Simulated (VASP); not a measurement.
This input was run:

POSCAR:
```
AlAs                                    
1.0
    0.0000000000      2.8385561297      2.8385561297
    2.8385561297      0.0000000000      2.8385561297
    2.8385561297      2.8385561297      0.0000000000
  Al              As            
     1     1
Direct
     0.0000000000000000    0.0000000000000000    0.0000000000000000
     0.2500000000000000    0.2500000000000000    0.2500000000000000
```

INCAR.step1:
```
ALGO = Fast ; EDIFF = 1E-6
ENCUT = 300 ; GGA = PE
ISIF = 2 ; ISMEAR = 0
KPAR = 2 ; LASPH = T
LCHARG = T ; LREAL = F
LWAVE = F ; NELM = 120
PREC = Accurate ; SIGMA = 0.02
```

KPOINTS.step1:
```
k-points
0
Gamma
  10 10 10
```

INCAR.step2:
```
ALGO = Fast ; EDIFF = 1E-6
ENCUT = 300 ; GGA = PE
ICHARG = 11 ; ISIF = 2
ISMEAR = 0 ; KPAR = 2
LASPH = T ; LCHARG = F
LREAL = F ; LWAVE = F
NELM = 120 ; PREC = Accurate
SIGMA = 0.05
```

KPOINTS.step2:
```
path GXWKGLUWLK,UX
20
line-mode
reciprocal
 0.0000000000  0.0000000000  0.0000000000  G
 0.5000000000  0.0000000000  0.5000000000  X

 0.5000000000  0.0000000000  0.5000000000  X
 0.5000000000  0.2500000000  0.7500000000  W

 0.5000000000  0.2500000000  0.7500000000  W
 0.3750000000  0.3750000000  0.7500000000  K

 0.3750000000  0.3750000000  0.7500000000  K
 0.0000000000  0.0000000000  0.0000000000  G

 0.0000000000  0.0000000000  0.0000000000  G
 0.5000000000  0.5000000000  0.5000000000  L

 0.5000000000  0.5000000000  0.5000000000  L
 0.6250000000  0.2500000000  0.6250000000  U

 0.6250000000  0.2500000000  0.6250000000  U
 0.5000000000  0.2500000000  0.7500000000  W

 0.5000000000  0.2500000000  0.7500000000  W
 0.5000000000  0.5000000000  0.5000000000  L

 0.5000000000  0.5000000000  0.5000000000  L
 0.3750000000  0.3750000000  0.7500000000  K

 0.6250000000  0.2500000000  0.6250000000  U
 0.5000000000  0.0000000000  0.5000000000  X
```

System: zincblende AlAs, space group F-43m (No. 216), 2 atoms in the primitive cell.

VASP 6.6.1; PBE, VASP PAW PBE potentials, release 64 (Al, As), no spin polarisation, no spin-orbit coupling, 10×10×10 k mesh, 300 eV cutoff.

What will the band structure and density of states look like? The path is Γ–X–W–K–Γ–L–U–W–L–K|U–X.

The material is gapped. The gap along this path is 1.45 eV and indirect, from the valence-band top at Γ to the conduction-band bottom at X; the smallest direct gap is 1.99 eV, at Γ. Three bands meet at the valence-band top at Γ: it is triply degenerate (spin aside). The direct gaps are 2.93 eV at L, 4.03 eV at K and 4.03 eV at U.

Spin-orbit coupling is left out, which matters for As. LDA, GGA and most meta-GGA functionals understate gaps. The cell was derived from a database entry in an earlier step, so it needn't be the measured one.

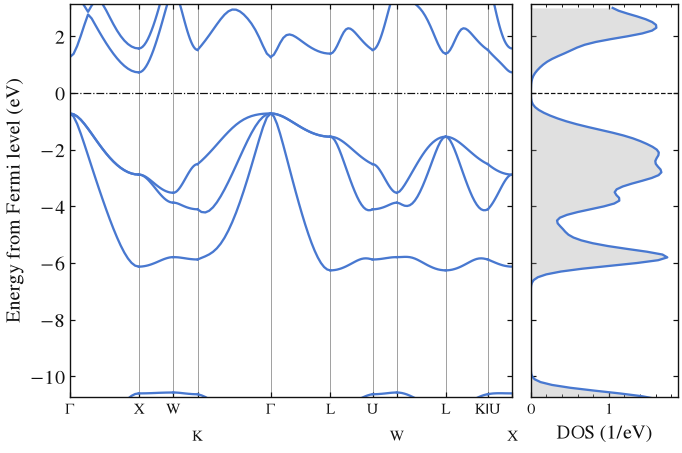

Band structure and density of states. Energies are counted from the Fermi level, put mid-gap where there is a gap. The DOS curve is built from the levels of the k mesh with Gaussians 0.55 eV wide, which also blur the band edges; ripples of that width can come from the mesh.

Timing: the PBE band structure behind this (2 atoms in its input) took 27 s of wall time on 2 MPI ranks of Intel Xeon Platinum 8175M (Skylake/Cascade Lake). Launch command: `mpirun -np 2 vasp_std > vasp.out`. The host was shared with other jobs.
